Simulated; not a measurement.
# LaNiC2 (Amm2): further runs

Runs on LaNiC2. Level: PBEsol. Tasks: single point.

Everything below comes from runs of the program. Logs are shortened: lines on timing, memory, paths and dates and some standing lists are left out, and cuts for length are marked.

**1. The structure**

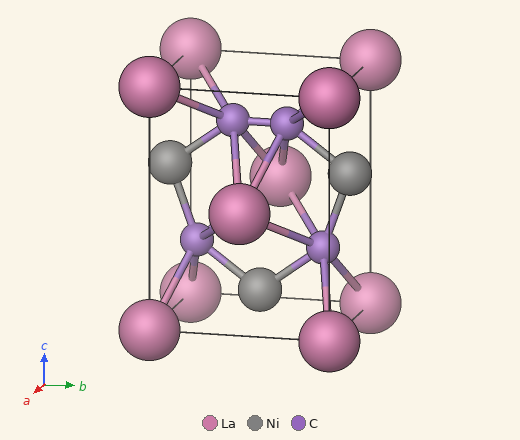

The structure, seen slightly off an axis (lanthanum pink, nickel grey, carbon purple).

The cell is a database's computed one.

**2. Single point, PBEsol**

Contents of input.yaml:

```yaml
crystal:
  lattice:
    - [3.99680262, 0.0, 0.0]
    - [0.0, 2.26940313, 3.0597332]
    - [0.0, -2.26940313, 3.0597332]
  atoms:
    - { symbol: La, position: [0.0, 0.00053969, 0.00053969] }
    - { symbol: Ni, position: [0.5, 0.61157844, 0.61157844] }
    - { symbol: C, position: [0.5, 0.15180245, 0.45107842] }
    - { symbol: C, position: [0.5, 0.45107842, 0.15180245] }
hamiltonian:
  xc: pbesol
  pseudopotentials: { kind: paw }
kpoints:
  mp_grid: { grid: [7, 7, 7] }
scf:
  occupations: { method: fermi_dirac, width: 0.05 }
output:
  forces: true
  stress: true
  eigenvalues: true
```

Potentials or basis: built-in PAW.

Launch:

```bash
> dft run input.yaml --threads 2 --pin off --max-ram 5632MiB --backend cpu --events-out ev --progress --plain --runs-dir out
```

Standard output:

```text
Warning: RAYON_NUM_THREADS=2 ignored (pool sized by the plan → 2); use --threads N
Engine: dft, aarch64-unknown-linux-gnu
Pseudopotentials: kind: paw
Pseudopotential: La, paw, valence charge 11, recommended cutoff 420 eV (normal), La.paw
Pseudopotential: Ni, paw, valence charge 18, recommended cutoff 420 eV (normal), Ni.paw
Pseudopotential: C, paw, valence charge 4, recommended cutoff 420 eV (normal), C.paw
Functional definition: PBEsol
  exchange = pbesol_x
  correlation = pbesol_c
Crystal: 4 atoms, lattice volume = 55.506 Å³
Basis set: ecut = 420 eV, 1109 PW (Γ), exchange–correlation on 54×54×54 points (8 copies of the dense FFT grid, shifted against one another)
Bands: 23, of which v1, the nominal top of the filled ones, is band 19 counted from 1 (18 counted from 0)
Symmetry: 4 space group operations
Space group: Amm2 (ITA 38), of the structure as read, at distance tolerance 3.8e-5 Å
k-points: 64 of 343 (time reversal used)
Non-local potential: La, projectors of the file, l = 0: 3, l = 1: 2, l = 2: 2, l = 3: 3
Non-local potential: Ni, projectors of the file, l = 0: 3, l = 1: 2, l = 2: 3, l = 3: 1
Non-local potential: C, projectors of the file, l = 0: 2, l = 1: 2, l = 2: 1
PAW form: soft (Blöchl's): semilocal exchange-correlation on the pseudo side does not see the compensation charge
PAW frozen core: La, regenerated for the run's functional, and the local potential with it (the file was generated under x = pbe(κ = 0.804, μ = 0.2195149727645171), c = pbe(β = 0.06672455060314922))
PAW frozen core: Ni, regenerated for the run's functional, and the local potential with it (the file was generated under x = pbe(κ = 0.804, μ = 0.2195149727645171), c = pbe(β = 0.06672455060314922))
PAW frozen core: C, regenerated for the run's functional, and the local potential with it (the file was generated under x = pbe(κ = 0.804, μ = 0.2195149727645171), c = pbe(β = 0.06672455060314922))
PAW one-centre angular grid: La, 590 points (default); XC on 64 Gauss nodes
PAW one-centre angular grid: Ni, 590 points (default); XC on 64 Gauss nodes
PAW one-centre angular grid: C, 110 points (default); XC on 64 Gauss nodes
Initial density: superposition of atomic densities (neutral atoms: chi_scale 0, normalization atom), corrected by the library's trained network
Initial wavefunctions: pseudopotential atomic-orbital guess
Functional: x = pbesol(κ = 0.804, μ = 0.12345679012345678), c = pbesol(β = 0.046)
SCF iter   1: F=—  HF=-12460.806259 eV  |F-HF|=—  |Δ(HF+E_count)|=         —  Δρ=2.29e-2  dr2=2.24e-1  ethr=1.77e-3  ⟨swp⟩=4.5  Hψ=5863  notcnv=0
preconditioner: auto → Kerker (q_TF=auto, 2.550 Å⁻¹)  [metal: Δε(μ)=0.018 eV  Ē_g=8.943 eV  σ=0.050 eV  W_gap=0.09  n_scr=16 (ndim 8)  ℏωp=25.9 eV  f_vac=0.000  D(μ)=2.12/eV (n_scr^D=20)]
SCF iter   2: F=—  HF=-12460.782137 eV  |F-HF|=—  |Δ(HF+E_count)|=   2.41e-2  Δρ=3.86e-3  dr2=1.08e-2  ethr=6.05e-4  ⟨swp⟩=2.3  Hψ=2512  notcnv=0
SCF iter   3: F=—  HF=-12460.780142 eV  |F-HF|=—  |Δ(HF+E_count)|=   1.99e-3  Δρ=1.78e-3  dr2=2.48e-3  ethr=2.92e-5  ⟨swp⟩=2.1  Hψ=2598  notcnv=0
SCF iter   4: F=—  HF=-12460.779818 eV  |F-HF|=—  |Δ(HF+E_count)|=   3.23e-4  Δρ=5.11e-4  dr2=1.44e-4  ethr=6.70e-6  ⟨swp⟩=2.1  Hψ=2229  notcnv=0
SCF iter   5: F=—  HF=-12460.779809 eV  |F-HF|=—  |Δ(HF+E_count)|=   9.51e-6  Δρ=1.03e-4  dr2=5.39e-6  ethr=3.89e-7  ⟨swp⟩=2.5  Hψ=2443  notcnv=0
SCF iter   6: F=—  HF=-12460.779793 eV  |F-HF|=—  |Δ(HF+E_count)|=   1.60e-5  Δρ=5.71e-5  dr2=1.78e-6  ethr=1.46e-8  ⟨swp⟩=2.0  Hψ=2321  notcnv=0
SCF iter   7: F=-12460.779793 eV  HF=-12460.779793 eV  |F-HF|=5.87e-8  |Δ(HF+E_count)|=   3.94e-8  Δρ=1.28e-5  dr2=8.37e-8  ethr=2.70e-10  ⟨swp⟩=4.9  Hψ=7483  notcnv=0
SCF 1 converged in 7 iterations: F = -12460.779793 eV  dr2 = 8.37e-8
SCF converged after 7 iterations
Free energy (F): -12460.779793 eV
Harris-Foulkes:  -12460.779793 eV  (|F-HF|=5.87e-8)
Internal energy: -12460.761956 eV  (E = F + TS)
E sigma→0 (E₀):  -12460.770874 eV
Entropy (-TS):   -0.017837 eV (-4.459 meV/atom)
Fermi energy:    13.638655 eV
--- Per-component energies (eV) ---
  E_band       = -349.968463
  E_kinetic    = 651.825069
  E_local      = -5274.738075  (includes V_loc(G=0)·N_el)
  E_nonlocal   = 785.720663
  E_hartree    = 2230.847667
  E_xc         = -318.947298
  E_vxc        = -376.181085  (∫ρ·V_xc dr)
  E_paw        = -7112.155165  (= ΣΔE_a)
  E_vpaw       = -598.303150  (= ΣTr[D̂ρ^β])
  E_aug_tail   = 0.000466  (compensation charges beyond the density's cutoff)
  E_ewald      = -3423.724282
  E_core_change = 0.408999  (= ΣΔE_core)
  E_smearing   = -0.017837  (= −TS)
  E_closure    = -0.000000  (closes the sum)
  Σ components = -12460.779793   (vs F -12460.779793, Δ=0.00e0)
--- Forces (eV/Å), atoms counted from 1 ---
  atom   1  La     0.00000000     0.00000000    -0.01379393
  atom   2  Ni     0.00000000     0.00000000     0.04417662
  atom   3  C      0.00000000    -0.23491449    -0.01517365
  atom   4  C      0.00000000     0.23491449    -0.01517365
  max |Σ_I F_I| component: 3.54e-5 eV/Å
--- Stress (GPa, compression-positive) ---
       -3.720828       0.000000       0.000000
        0.000000      -2.669498       0.000000
        0.000000       0.000000      -4.605821
  P = ⅓ Tr σ = -3.6654 GPa (-36.654 kbar)
--- Band table (eV; the first three rows and the last of 64) ---
  k-point 0: bands = ["-89.9075", "-50.5699", "-50.5604", "-50.2212", "-18.7848", "-2.5425", "-2.4171", "-2.3063", "-1.5134", "5.8002", "7.4168", "8.6610", "9.7866", "10.3844", "11.0463", "11.3858", "11.9352", "12.6416", "13.9311", "14.1311", "14.5451", "15.6489", "16.0391"]
  k-point 1: bands = ["-89.9075", "-50.5700", "-50.5604", "-50.2212", "-18.7713", "-2.7432", "-2.5162", "-2.2846", "-1.2788", "5.6241", "7.4984", "8.9013", "9.5410", "10.5416", "11.0859", "11.3870", "11.5635", "12.4323", "13.9330", "14.5000", "14.5868", "15.7160", "16.0425"]
  k-point 2: bands = ["-89.9075", "-50.5700", "-50.5605", "-50.2212", "-18.7407", "-3.2327", "-2.4559", "-2.2706", "-0.9416", "5.2744", "7.7587", "9.0482", "9.2356", "10.8003", "10.8923", "11.1357", "11.4497", "12.2785", "13.8588", "14.5382", "15.1368", "15.8240", "16.0430"]
  k-point 63: bands = ["-89.9074", "-50.5702", "-50.5608", "-50.2213", "-18.6246", "-3.0536", "-2.9438", "-2.6686", "-1.2326", "5.4518", "7.0767", "8.7687", "9.2432", "10.4130", "10.9596", "11.4691", "11.5710", "12.1069", "13.5645", "15.3080", "15.8329", "15.9025", "15.9294"]
```

It took 8.6 s on 2 threads of Arm Neoverse N1, shared host; peak memory 0.41 GiB.

Results:

```
Free energy            : -12460.7798 eV
Pressure               : -3.7 GPa
Largest force          : 0.235 eV/Å
Band gap on the k mesh : none (metal or under the smearing width)
```

Forces on the atoms (eV/Å):
```
La   0.000  0.000 -0.014
Ni   0.000  0.000  0.044
C    0.000 -0.235 -0.015
C    0.000  0.235 -0.015
```

Stress tensor (GPa, compression positive):
```
-3.72  0.00  0.00
 0.00 -2.67  0.00
 0.00  0.00 -4.61
```

Caveat: the PAW data sets come from PBE, with cores solved anew for the run's functional, which leaves a small shift of forces and pressure.

(Part 1 of 2 ends here.)
